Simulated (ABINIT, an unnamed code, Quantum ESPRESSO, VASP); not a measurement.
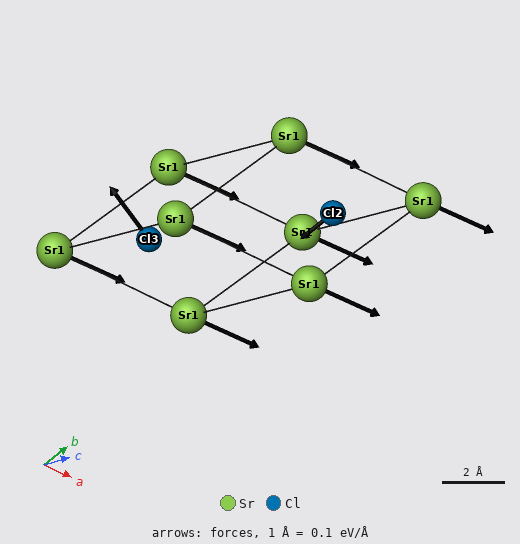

SrCl₂ (3 atoms) with its atoms moved off their places at random, by some hundredths of an ångström. The arrows are the forces from unnamed-code LAPW (all-electron). The parent cell is a structure as deposited in the Crystallography Open Database.

```
Sr Cl
1.0
     0.00000    3.48835    3.48835
     3.48835    0.00000    3.48835
     3.48835    3.48835    0.00000
Sr Cl
1 2
Direct
  0.99028 0.99978 0.99929
  0.74941 0.75593 0.74881
  0.26038 0.25031 0.24447
```

The same cell was run in four programs or potential sets. Alike in all runs: functional PBE; k mesh 7 × 7 × 7 on the run's cell of 3 atoms; occupations fermi-dirac, width 0.05 eV; no spin polarisation; no spin-orbit coupling. The table gives the size of the force on each atom, with the net force on the cell removed.

| program | force on Sr1 (eV/Å) | force on Cl2 (eV/Å) | force on Cl3 (eV/Å) |
| --- | --- | --- | --- |
| unnamed-code LAPW (all-electron) | 0.215 | 0.098 | 0.192 |
| ABINIT (JTH PAW PBE v2.0) | ? | ? | ? |
| Quantum ESPRESSO (SSSP 1.3 efficiency) | 0.214 | 0.098 | 0.191 |
| VASP (PBE potentials, release 64 Sr_sv, Cl) | 0.220 | 0.100 | 0.195 |

Q: Estimate the row of ABINIT (JTH PAW PBE v2.0).

A: 0.212 eV/Å on Sr1, 0.100 eV/Å on Cl2 and 0.196 eV/Å on Cl3. The medians of the other rows are 0.215, 0.098, 0.192 eV/Å.

Q: How well do the programs agree?

A: The force on Sr1, the largest, spans 0.212 to 0.220 eV/Å. Against the median force vectors, the rows deviate by 0.002 eV/Å rms as a rule, and ABINIT (JTH PAW PBE v2.0) most, by 0.008 eV/Å. With one functional throughout, the spread comes from potentials, basis sets and numerical settings. Deviations count direction as well as size.

How long it took:

|  | unnamed code | ABINIT | Quantum ESPRESSO | VASP |
| --- | --- | --- | --- | --- |
| wall time | 37 s | – | – | – |
| run on | 2 threads | 1 thread | 1 thread | 1 core |
| processor | Intel Xeon Platinum 8488C (Sapphire Rapids) | Arm Neoverse V1 | Arm Neoverse V1 | Intel Xeon 6975P-C (Granite Rapids) |
| launch command | `dft run input.yaml --threads 2 --pin off --max-ram 6144MiB --backend cpu --events-out ev --progress --plain --runs-dir out` | `abinit run.abi > log 2>&1` | `OMP_NUM_THREADS=1 pw.x -in pw.in > pw.out` | `mpirun -np 1 vasp_std > vasp.out` |

Each run was timed once on a shared host, so it is rough. A run may also have computed things that aren't shown. The unnamed code was a development build. The version of Quantum ESPRESSO was 7.5.
